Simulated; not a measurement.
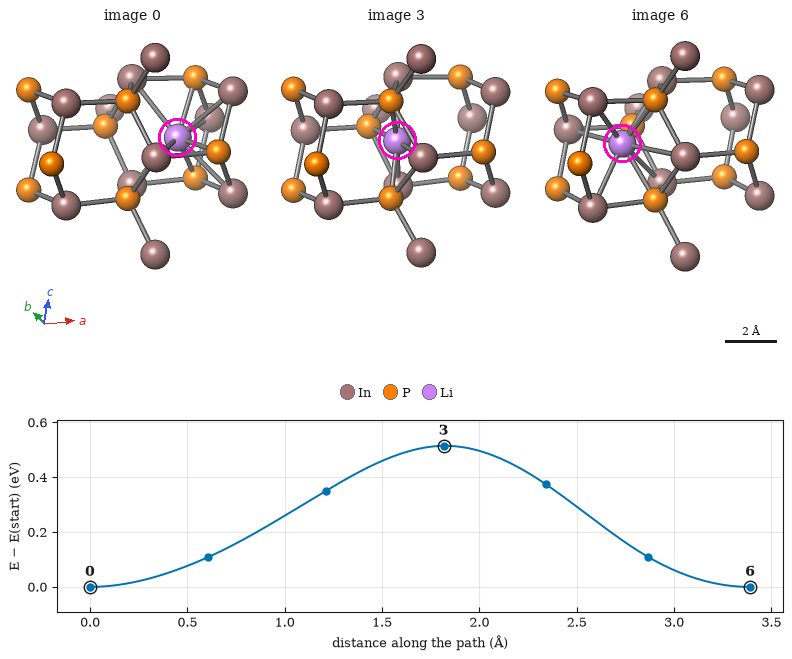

A nudged-elastic-band calculation for a defect cell of composition LiIn₆P₆ (cell charge +1) (13 atoms in the cell). Images are numbered from 0 (start) to 6 (end). A ball-and-stick model of the atoms within 4.7 Å of the middle of the path, seen slightly off an axis. The moving atom is ringed, with any periodic copies. Bonds to atoms that aren't drawn are left out.

Theory: DFT PBEsol, scalar-relativistic, plane waves, PAW.

The input:
```yaml
crystal:
  lattice:
    - [0.0, 0.0, 6.8109863102]
    - [-6.2230282163, 3.5928670159, 0.0]
    - [0.0, -7.1857340317, 0.0]
  atoms:
    - { symbol: In, position: [0.5054122426, 1.0000124106, 0.3372841569] }
    - { symbol: In, position: [0.5054243548, 0.3372914471, 1.0000002883] }
    - { symbol: In, position: [0.5054182001, 0.6627303358, 0.6627187749] }
    - { symbol: In, position: [-0.0044913494, 0.3498706162, 0.3498852223] }
    - { symbol: In, position: [-0.004490962, 0.6501092056, 6.218e-07] }
    - { symbol: In, position: [-0.0044949916, 0.9999858295, 0.6501099762] }
    - { symbol: P, position: [0.8766213194, 0.9999875894, 0.3222162474] }
    - { symbol: P, position: [0.8766463321, 0.3222134137, 0.9999993349] }
    - { symbol: P, position: [0.8766287677, 0.6777688526, 0.6777808918] }
    - { symbol: P, position: [0.3729188812, 0.3309278332, 0.3309141568] }
    - { symbol: P, position: [0.3729317894, 0.6690891286, -2.883e-07] }
    - { symbol: P, position: [0.3729149565, 1.0000125762, 0.6690893384] }
    - { symbol: Li, position: [0.2211609202, -1.08847e-05, 2.2598e-06] }
total_charge: 1
basis:
  ecutwfc: 420
  xc_grid: 2
kpoints:
  mp_grid: { grid: [2, 2, 2], shift: [0.0, 0.0, 0.0] }
hamiltonian:
  xc: pbesol
scf:
  occupations: { method: gaussian, width: 0.02 }
output:
  forces: true
neb:
  images: 5
  f_tol: 0.05
  max_iterations: 70
  order_check: false
  final_atoms:
    - { symbol: In, position: [0.495509038, 1.0000006218, 0.3498914162] }
    - { symbol: In, position: [0.4955086506, 0.3498852223, 1.0000146061] }
    - { symbol: In, position: [0.4955050084, 0.6501099762, 0.6501241467] }
    - { symbol: In, position: [0.0054122426, 0.3372841569, 0.3372717463] }
    - { symbol: In, position: [0.0054182001, 0.6627187749, -1.15609e-05] }
    - { symbol: In, position: [0.0054243548, 1.0000002883, 0.6627088412] }
    - { symbol: P, position: [0.8729317894, 0.9999997117, 0.3309105831] }
    - { symbol: P, position: [0.8729188812, 0.3309141568, 0.9999863236] }
    - { symbol: P, position: [0.8729149565, 0.6690893384, 0.6690767622] }
    - { symbol: P, position: [0.3766213194, 0.3222162474, 0.322228658] }
    - { symbol: P, position: [0.3766287677, 0.6777808918, 1.20393e-05] }
    - { symbol: P, position: [0.3766463321, 0.9999993349, 0.6777859212] }
    - { symbol: Li, position: [-0.2788390798, 2.2598e-06, 1.31445e-05] }
```

Command:
```bash
dft run input.yaml --threads 4 --pin off --max-ram 10240MiB --backend cpu --events-out ev --progress --plain --runs-dir out
```

### Describe the mechanism and the energy profile.

The barrier is about 0.51 eV in both directions, with image 3 at the top; the ends have the same energy. The Li atom travels furthest, 3.41 Å from end to end, along −a, on a straight line. At the highest image its nearest neighbour (P) is 2.37 Å away, against 2.59 Å at the start, and the surrounding atoms stand up to 0.13 Å off the mean of their end positions. The band converged in 3 iterations. The largest component of the band force went from 1.1 to 0.047 eV/Å. The climbing image converged on the top of the path. Its curvatures weren't checked.

Limits of the set-up: the periodic images lie only 6.8 Å apart, so the values are limited by the cell's size; the cell is charged, on a uniform background, and energies carry no finite-size correction.

Time and hardware: a run of the PBEsol path search behind this (13 atoms in its input) took 34 s of wall time on 4 threads of Intel Xeon Platinum 8581C (Emerald Rapids), with a peak memory of 1.6 GiB. The host was shared with other jobs. The program was a development build.
